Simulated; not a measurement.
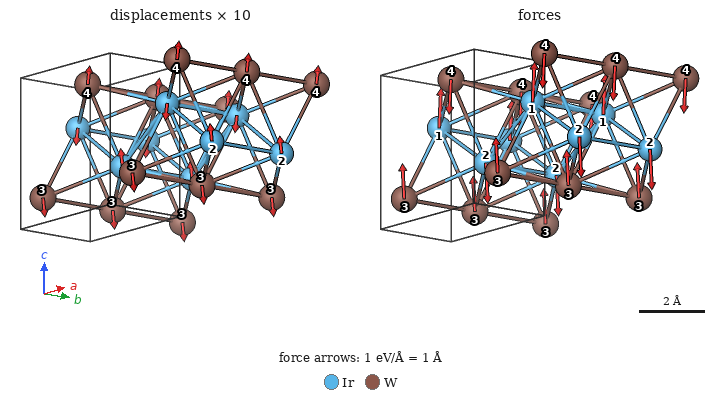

Left: a symmetric starting cell of IrW, with red arrows for the displacements applied to it (without the part that the change of the cell carries along). Right: the displaced structure with the computed forces. Besides, the cell is strained by +4.6 % along a, +1.7 % along c, +1.4 % along b (volume +7.9 %). Style: ball-and-stick. Shown: the cell of the calculation, repeated 2 × 2 × 1 with one cell outlined, from a free direction.

The calculation used DFT PBE, scalar-relativistic, plane waves, PAW. (plane-wave cutoff 420 eV; k-point mesh 10 × 16 × 10; occupations gaussian; smearing width 0.1 eV; no spin polarisation)

Where do the forces point?

Atoms are displaced by 0.06 Å relative to the cell: Ir2 0.06 Å along [0 −1 3], W3 0.06 Å along [0 1 −3]. No relaxation follows. The starting cell wasn't computed here and needn't be at equilibrium, so the pressure needn't be due to the change alone. The pressure is −14.7 GPa (not all of it need come from the change, since the unchanged cell can be under pressure at this level too). The principal stresses (compression positive) are −21.3 GPa along a and −11.4 GPa across it. The largest forces, 1.3 eV/Å, act on Ir1 and Ir2; on Ir1 it points along +c. The forces point straight back along the displacements (cosine −0.99). Near-neighbour distances before and after: Ir–W 2.738 → 2.864 to 2.880 Å, Ir–W 2.773 → 2.807 to 2.831 Å, Ir–Ir 2.760 → 2.799 Å, W–W 2.760 → 2.799 Å. The space group (tolerance 0.01 Å) goes from Pmma (No. 51) to Pma2 (No. 28).

The PBE single point behind this (4 atoms in its input) took 2.1 min of wall time on one thread (processor not recorded). The command was `dft run input.yaml --threads 1 --pin off --max-ram 1331MiB --backend cpu --events-out ev --progress --plain --runs-dir out`. The program was a development build.
